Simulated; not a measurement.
Input of the run:

```yaml
crystal:
  lattice:
    - [2.9916, 0.0, 0.0]
    - [0.0, 2.9916, 0.0]
    - [0.0, 0.0, 2.9916]
  atoms:
    - { symbol: Ru, position: [0.5, 0.5, 0.5] }
    - { symbol: Al, position: [0.0, 0.0, 0.0] }
hamiltonian:
  xc: pbe
  pseudopotentials: { kind: paw_fr }
magnetization:
  noncollinear: true
  spin_orbit: true
kpoints:
  mp_grid: { grid: [7, 7, 7] }
  band_path:
    path:
      - [[0.0, 0.0, 0.0], [0.0, 0.5, 0.0], [0.5, 0.5, 0.0], [0.0, 0.0, 0.0], [0.5, 0.5, 0.5], [0.0, 0.5, 0.0]]
      - [[0.5, 0.5, 0.0], [0.5, 0.5, 0.5]]
    npoints: 14
scf:
  occupations: { method: fermi_dirac, width: 0.05 }
  n_extra_bands: 6
output:
  forces: true
  stress: true
  eigenvalues: true
  fatbands: false
```

System: CsCl-type RuAl, space group Pm-3m, 2 atoms in the cell.

PBE, built-in PAW, spin-orbit coupling, no magnetisation, 7×7×7 k mesh, 420 eV cutoff, Fermi-Dirac smearing of 0.05 eV.

What does the calculation give for the electronic structure? The path is Γ–X–M–Γ–R–X|M–R.

A metal: 6 spinor bands cross the Fermi level along this path (the two partners of a degenerate pair count as two). Bands cross the Fermi level on every line of the path. At R the nearest levels lie 4.60 eV below and 1.60 eV above the Fermi level.

The k mesh is thin for a metal, so its Fermi level is uncertain.

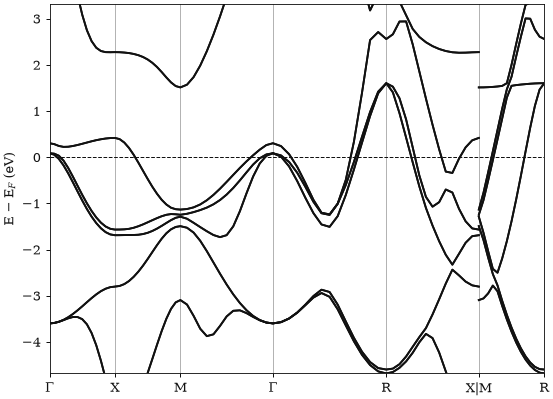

Band structure. Energies are counted from the Fermi level.

Time and hardware: a run of the PBE band structure with spin-orbit coupling behind this (2 atoms in its input) needed 4.2 s on 2 threads of Arm Neoverse V2, with a peak memory of 0.32 GiB. Command: `dft run input.yaml --threads 2 --pin off --max-ram 5632MiB --backend cpu --events-out ev --progress --plain --runs-dir out`. The host was shared, so the time is rough. The program was a development build.
